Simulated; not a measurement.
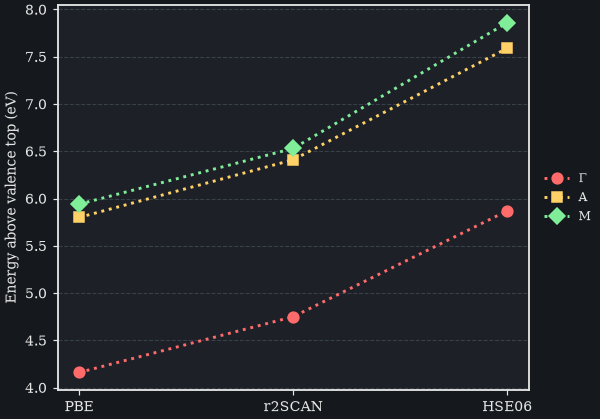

Lowest conduction level at each named k point, counted from the valence-band top at Γ, by several methods on one cell of CaH₂O₂, space group C2/m, 5 atoms in the primitive cell, relaxed with r2SCAN+rVV10, then under +3.83 % uniaxial y strain; a = 3.57 Å, b = 3.67 Å, c = 4.76 Å, α = 90.00°, β = 90.00°, γ = 119.08°. All runs are without spin-orbit coupling and carry no moments. Points keep the names that they have in the unstrained cell. The names follow the standardised cell of this lattice; in reduced coordinates of the cell that was run, A is (0, 0, 0.5) and M is (0.5, 0, 0).

> Does HSE06 shift these levels rigidly from PBE?

The shifts are +1.71 eV at Γ, +1.79 eV at A and +1.92 eV at M, and at points that aren't plotted +1.95 eV (K), +2.17 eV (H) and +2.06 eV (L): over the named points that both runs hold, a spread of 0.46 eV on a mean of 1.93 eV, so one shift describes them only roughly.

> How do the methods rank at Γ?

From low to high: PBE 4.16, r2SCAN 4.75, HSE06 5.87 eV.

> Do the methods agree on which of these conduction levels is lowest?

Yes: all put it at Γ.

```csv
method,program,Γ (eV),A (eV),M (eV)
PBE,unnamed code,4.16,5.80,5.94
r2SCAN,unnamed code,4.75,6.41,6.53
HSE06,unnamed code,5.87,7.59,7.86
```

Settings. PBE: built-in PAW set, 12×12×6 k mesh, 420 eV cutoff, Fermi-Dirac smearing of 0.02 eV. r2SCAN: built-in PAW set, 12×12×6 k mesh, 500 eV cutoff, fixed occupations. HSE06: built-in PAW set, 6×6×4 k mesh, 420 eV cutoff, fixed occupations.

LDA, GGA and most meta-GGA functionals understate gaps. r2SCAN and HSE06: the PAW data sets were made with another functional. The names follow the standardised cell of this lattice; in reduced coordinates of the cell that was run, K is (0.333, 0.333, 0), H is (0.333, 0.333, 0.5) and L is (0.5, 0, 0.5).

Wall time of the runs with 5 atoms in the input: PBE single point, 5 s; r2SCAN single point, 9.2 s; HSE06 single point, 42 s. They ran on 4 threads of Arm Neoverse V1. Launch command: `dft run input.yaml --threads 4 --pin off --max-ram 4608MiB --backend cpu --events-out ev --progress --plain --runs-dir out`. Each time covers all that its run computed. The hosts were shared with other jobs. The program was a development build.
